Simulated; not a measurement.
```yaml
crystal:
  lattice:
    - [3.63187, 0.00000, 0.00000]
    - [0.00000, 5.13624, 0.00000]
    - [0.00000, 0.00000, 20.61292]
  atoms:
    - { symbol: Al, position: [0.00000, 0.00000, 0.00261] }
    - { symbol: Al, position: [0.00000, 0.50000, 0.12482] }
    - { symbol: Cu, position: [0.00000, 0.50000, 0.99993] }
    - { symbol: Cu, position: [0.00000, 0.00000, 0.12555] }
    - { symbol: Cu, position: [0.50000, 0.74885, 0.06296] }
    - { symbol: Cu, position: [0.50000, 0.25000, 0.18750] }
    - { symbol: Cu, position: [0.50000, 0.25115, 0.06296] }
    - { symbol: Cu, position: [0.50000, 0.75000, 0.18750] }
    - { symbol: Al, position: [0.00000, 0.00000, 0.25018] }
    - { symbol: Al, position: [0.00000, 0.50000, 0.37239] }
    - { symbol: Cu, position: [0.00000, 0.50000, 0.24945] }
    - { symbol: Cu, position: [0.00000, 0.00000, 0.37507] }
    - { symbol: Cu, position: [0.50000, 0.75115, 0.31204] }
    - { symbol: Cu, position: [0.50000, 0.24782, 0.43750] }
    - { symbol: Cu, position: [0.50000, 0.24885, 0.31204] }
    - { symbol: Cu, position: [0.50000, 0.75218, 0.43750] }
    - { symbol: Cu, position: [0.00000, 0.00000, 0.49993] }
    - { symbol: Cu, position: [0.00000, 0.50000, 0.62555] }
    - { symbol: Al, position: [0.00000, 0.50000, 0.50261] }
    - { symbol: Al, position: [0.00000, 0.00000, 0.62482] }
    - { symbol: Cu, position: [0.50000, 0.75115, 0.56296] }
    - { symbol: Cu, position: [0.50000, 0.25000, 0.68750] }
    - { symbol: Cu, position: [0.50000, 0.24885, 0.56296] }
    - { symbol: Cu, position: [0.50000, 0.75000, 0.68750] }
    - { symbol: Cu, position: [0.00000, 0.00000, 0.74945] }
    - { symbol: Cu, position: [0.00000, 0.50000, 0.87507] }
    - { symbol: Al, position: [0.00000, 0.50000, 0.75018] }
    - { symbol: Al, position: [0.00000, 0.00000, 0.87239] }
    - { symbol: Cu, position: [0.50000, 0.74885, 0.81204] }
    - { symbol: Cu, position: [0.50000, 0.25218, 0.93750] }
    - { symbol: Cu, position: [0.50000, 0.25115, 0.81204] }
    - { symbol: Cu, position: [0.50000, 0.74782, 0.93750] }
```

Computed without spin polarisation.

These are results of DFT PBEsol, scalar-relativistic, plane waves, PAW, not measurements.

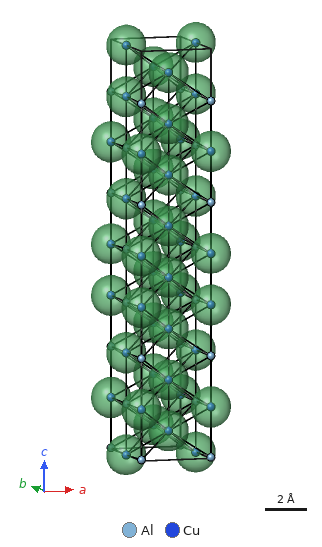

AlCu$_{3}$ (interface cell). Isosurface of the valence pseudo-density at 0.4 e/Å³ (green), seen slightly off an axis. Sticks mark near contacts.

In a PAW calculation such maps are meaningful between the atoms, not at the nuclei.

### Which contacts does the surface bridge?

At this value the density breaks into separate islands; it holds about 85 % of the electrons treated as valence (semicore included). It bridges none of the near contacts. It is pinched off along the sampled Al–Cu (2.53 Å), Cu–Cu (2.55 Å), Al–Al (2.68 Å) and Al–Cu (2.57 Å) contacts. On the grid the lowest density along these lines, outside the cores, is 0.24 e/Å³ (Al–Cu, 2.53 Å), 0.28 e/Å³ (Cu–Cu, 2.55 Å), 0.23 e/Å³ (Al–Al, 2.68 Å) and 0.22 e/Å³ (Al–Cu, 2.57 Å).

The PBEsol cell relaxation behind this (32 atoms in its input) took 16 min of wall time on 4 threads of Arm Neoverse V2, with a peak memory of 5.4 GiB. Command: `dft run input.yaml --threads 4 --pin off --max-ram 11264MiB --backend cpu --events-out ev --progress --plain --runs-dir out`. The host was shared with other jobs. The program was a development build.
